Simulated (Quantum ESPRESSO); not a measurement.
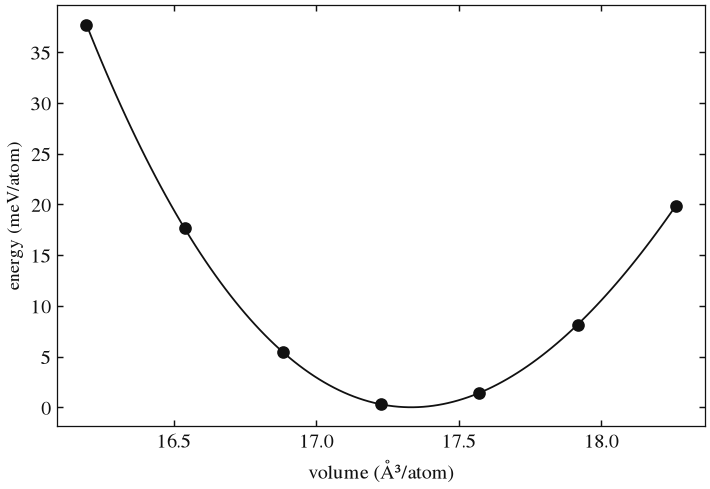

Plotted: energy against volume for TiAu, space group Pm-3m (No. 221).

Cell as given: a = 3.254 Å, b = 3.254 Å, c = 3.254 Å, α = 90.00°, β = 90.00°, γ = 90.00°; 2 atoms.

Method: plane-wave DFT, no spin polarisation; energies at scaled volumes of the given cell, shape and fractions fixed, counted from the fit's minimum, third-order Birch-Murnaghan fit (Quantum ESPRESSO 7.5). Level: PBE.

```
       setting                    value
        k mesh                    8×8×8
   occupations              Fermi–Dirac
smearing width                  0.05 eV
    potentials  SSSP 1.3 efficiency PBE
   wave cutoff                 816.3 eV
density cutoff                  5987 eV
```

This calculation gives: equilibrium volume 17.33 Å³/atom and bulk modulus 142 GPa.

Now Ti is replaced by Zn on all its sites, which gives ZnAu in the same structure. The second calculation uses k mesh 8×8×8. Predict the effect.

The equilibrium volume falls from 17.33 to 16.16 Å³/atom (−6.8 %) and the bulk modulus falls from 142 to 118 GPa (−17 %).

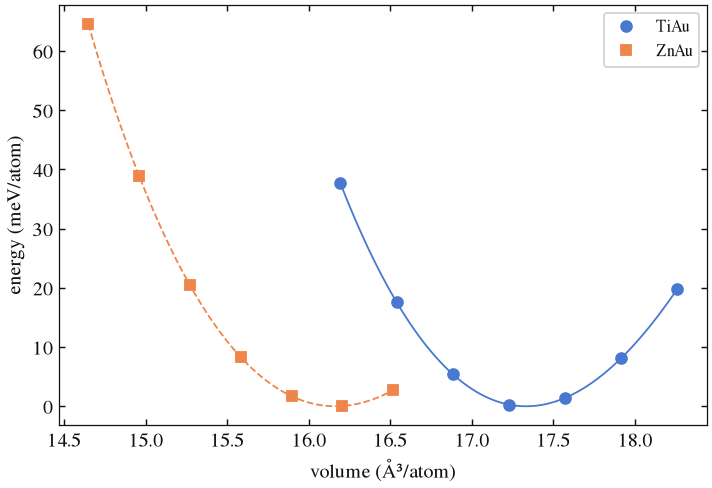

The two results together.

For both, limits of the calculation: spin-orbit coupling left out, heavy elements.

V0 and the bulk modulus come from third-order Birch–Murnaghan fits.

Timing: of two timed runs behind this (PBE equation of state; inputs of 2 atoms), the shorter took 3.1 min of wall time and the longer 3.4 min, on one thread of Arm Neoverse V1 or Arm Neoverse V2. Launch command: `OMP_NUM_THREADS=1 pw.x -in pw.in > pw.out`. The hosts were shared with other jobs, which can slow a run.
